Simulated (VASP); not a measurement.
## Energy of FeAs2 along an even scaling of the cell

System: FeAs2 (Pnnm, 6 atoms in the cell).
Method: Kohn-Sham DFT of a periodic cell, PBEsol, VASP PAW PBE potentials, recommended, spin-polarised (VASP 6.6.1).

The 7 runs differ only in the geometry, by an even scaling of the cell at fixed fractional positions. The structure derives from an entry of the Crystallography Open Database.

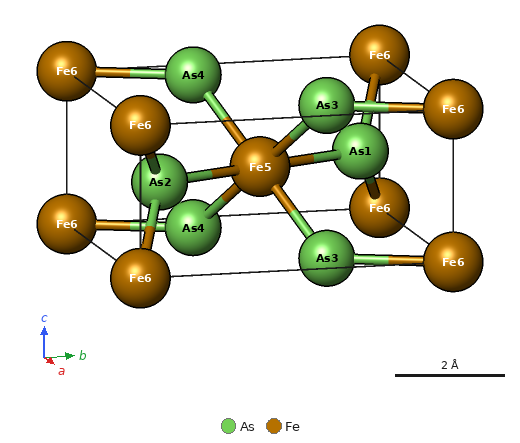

Figure 1. The structure of run 4 (ball-and-stick view of the cell of the calculation, seen slightly off an axis; atoms are numbered from 1 in the order of the input). An atom can appear more than once, as a periodic image.

## INCAR of run 4
```
SYSTEM = FeAs2
ALGO     = Normal         ! electronic algorithm
EDIFF    = 1E-7           ! SCF threshold, eV
ENCUT    = 520            ! plane-wave cutoff, eV
GGA      = PS             ! functional
ISIF     = 2              ! what is computed and relaxed
ISMEAR   = -1             ! smearing method
ISPIN    = 2              ! spin polarisation
KPAR     = 2            
LASPH    = .TRUE.         ! aspherical terms in the spheres
LCHARG   = .FALSE.        ! write CHGCAR
LMAXMIX  = 4              ! l up to which the mixer works
LORBIT   = 11             ! projections on sites
LREAL    = .FALSE.        ! projectors in reciprocal space
LWAVE    = .FALSE.        ! write WAVECAR
MAGMOM   = 0 0 0 0 3 3    ! initial moments
NBANDS   = 31             ! bands
NELM     = 100            ! most SCF steps
PREC     = Accurate       ! precision mode
SIGMA    = 0.05           ! smearing width, eV
```

## KPOINTS of run 4
```
k-points
0
G
  5 5 9
  0 0 0
```

## POSCAR of run 4
```
FeAs2
1.0
    5.3012000000      0.0000000000      0.0000000000
    0.0000000000      5.9858000000      0.0000000000
    0.0000000000      0.0000000000      2.8822000000
As Fe
4 2
Direct
    0.3237000000      0.8624000000      0.5000000000
    0.6763000000      0.1376000000      0.5000000000
    0.8237000000      0.6376000000      0.0000000000
    0.1763000000      0.3624000000      0.0000000000
    0.5000000000      0.5000000000      0.5000000000
    0.0000000000      0.0000000000      0.0000000000
```

Command:
```bash
cat potpaw_PBE.64/As/POTCAR potpaw_PBE.64/Fe/POTCAR > POTCAR
mpirun -np 2 vasp_std > vasp.out
```

Lattice vectors (Å) and fractional positions of run 4:
```
   5.301200    0.000000    0.000000
   0.000000    5.985800    0.000000
   0.000000    0.000000    2.882200
As  0.323700  0.862400  0.500000
As  0.676300  0.137600  0.500000
As  0.823700  0.637600  0.000000
As  0.176300  0.362400  0.000000
Fe  0.500000  0.500000  0.500000
Fe  0.000000  0.000000  0.000000
```

Run 2 differs from it as follows:
```diff
-    5.3012000000      0.0000000000      0.0000000000
-    0.0000000000      5.9858000000      0.0000000000
-    0.0000000000      0.0000000000      2.8822000000
+    5.2295533794      0.0000000000      0.0000000000
+    0.0000000000      5.9049008938      0.0000000000
+    0.0000000000      0.0000000000      2.8432465763
```

## Results, with one run withheld

```tsv
run	volume per atom (Å³)	free energy per atom, from the lowest run given (meV)	pressure (GPa)	gap on the mesh (eV)
1	14.328	3.66	4.58	0.30
2	14.633	?	?	?
3	14.938	0.00	−2.39	0.28
4	15.243	7.36	−5.30	0.27
5	15.548	19.96	−7.89	0.26
6	15.853	37.19	−10.18	0.25
7	16.158	58.54	−12.22	0.24
```

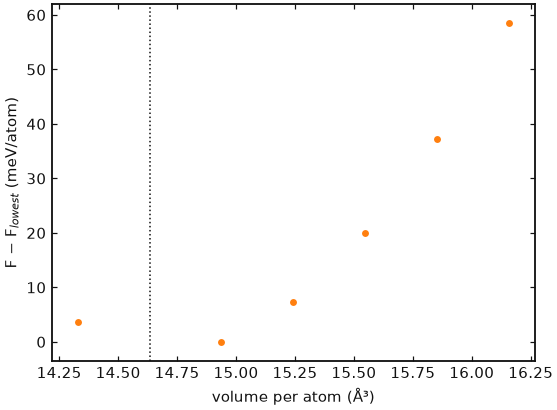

Figure 2. Free energy per atom of the runs given; the dotted line marks run 2.

What should run 2 give?

A cubic polynomial in V^(−2/3) (the Birch–Murnaghan form), fitted to the 6 runs given, misses them by under 0.01 meV per atom. With x = V^(−2/3) − 0.16208 Å⁻², it reads F = 10.269 − 5332.6 x + 5.8766e+05 x² + 1.342e+06 x³ (meV per atom). At run 2 it gives −1.49 meV per atom, and the run itself gives −1.48. The slope of the fit gives a pressure −dF/dV of 0.89 GPa there, and the run prints 0.89 GPa. The fit has its minimum at 14.713 Å³ per atom, where V d²F/dV² gives 163 GPa. Cell shape and fractional positions are held, so this is the stiffness under even scaling; the relaxed bulk modulus wasn't computed. The gap on the mesh goes, without turning, from 0.30 eV in run 1 to 0.24 eV in run 7; run 2 has 0.29 eV. These are gaps of this functional on this mesh, which can miss the band edges; they aren't the measured gap.

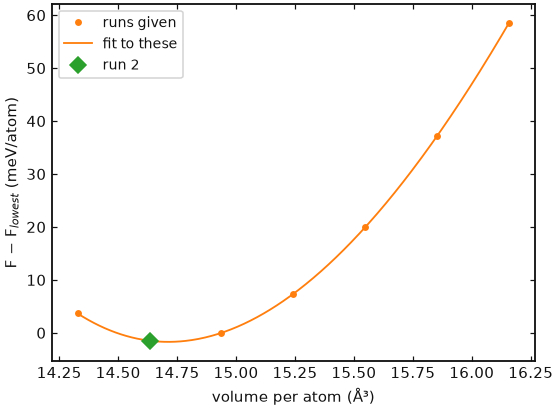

Figure 3. The fit and the withheld run.

## OSZICAR and lines of OUTCAR (run 2)
```
N       E                     dE             d eps       ncg     rms          rms(c)
DAV:   1     0.242914897223E+03    0.24291E+03   -0.14873E+04  5604   0.117E+03
DAV:   2    -0.207647634567E+02   -0.26368E+03   -0.24506E+03  5664   0.274E+02
DAV:   3    -0.417657978963E+02   -0.21001E+02   -0.19863E+02  7150   0.863E+01
DAV:   4    -0.423984120146E+02   -0.63261E+00   -0.62893E+00  6594   0.147E+01
DAV:   5    -0.424098066789E+02   -0.11395E-01   -0.11389E-01  7023   0.201E+00    0.233E+01
DAV:   6    -0.544828970550E+02   -0.12073E+02   -0.39922E+01  6855   0.108E+02    0.387E+01
DAV:   7    -0.401128012227E+02    0.14370E+02   -0.32424E+01  6953   0.982E+01    0.650E+00
DAV:   8    -0.404852156823E+02   -0.37241E+00   -0.30049E+00  6826   0.833E+00    0.419E+00
DAV:   9    -0.403687433139E+02    0.11647E+00   -0.32172E-01  7258   0.718E+00    0.240E+00
DAV:  10    -0.403813026637E+02   -0.12559E-01   -0.36878E-02  8005   0.205E+00    0.100E+00
DAV:  11    -0.403783474057E+02    0.29553E-02   -0.42802E-03  8604   0.631E-01    0.423E-01
DAV:  12    -0.403783249708E+02    0.22435E-04   -0.12945E-03  7167   0.374E-01    0.210E-01
DAV:  13    -0.403782648755E+02    0.60095E-04   -0.88141E-05  7982   0.950E-02    0.980E-02
DAV:  14    -0.403782620222E+02    0.28533E-05   -0.23377E-05  8597   0.513E-02    0.368E-02
DAV:  15    -0.403782601951E+02    0.18270E-05   -0.35334E-06  7875   0.147E-02    0.166E-02
DAV:  16    -0.403782604860E+02   -0.29082E-06   -0.68949E-07  7211   0.656E-03    0.493E-03
DAV:  17    -0.403782606709E+02   -0.18488E-06   -0.13877E-07  3919   0.427E-03    0.133E-03
DAV:  18    -0.403782607421E+02   -0.71248E-07   -0.40251E-08  3602   0.158E-03
   1 F= -.40378261E+02 E0= -.40376933E+02  d E =-.265618E-02  mag=    -0.0000
[... from OUTCAR:]
  free energy    TOTEN  =       -40.37826074 eV
  energy without entropy =      -40.37560457  energy(sigma->0) =      -40.37693265
 E-fermi :   6.9168     XC(G=0): -11.8867     alpha+bet :-13.5801
  free  energy   TOTEN  =       -40.3782607421 eV
  energy  without entropy=      -40.3756045661  energy(sigma->0) =      -40.37693265
```

Wall times with 6 atoms in the input: PBEsol single point, 81 s; PBEsol equation of state (6 runs), 65 to 99 s each. They ran on 2 MPI ranks of Intel Xeon 6975P-C (Granite Rapids). This isn't a like-for-like benchmark. The hosts were shared, so the times are rough.
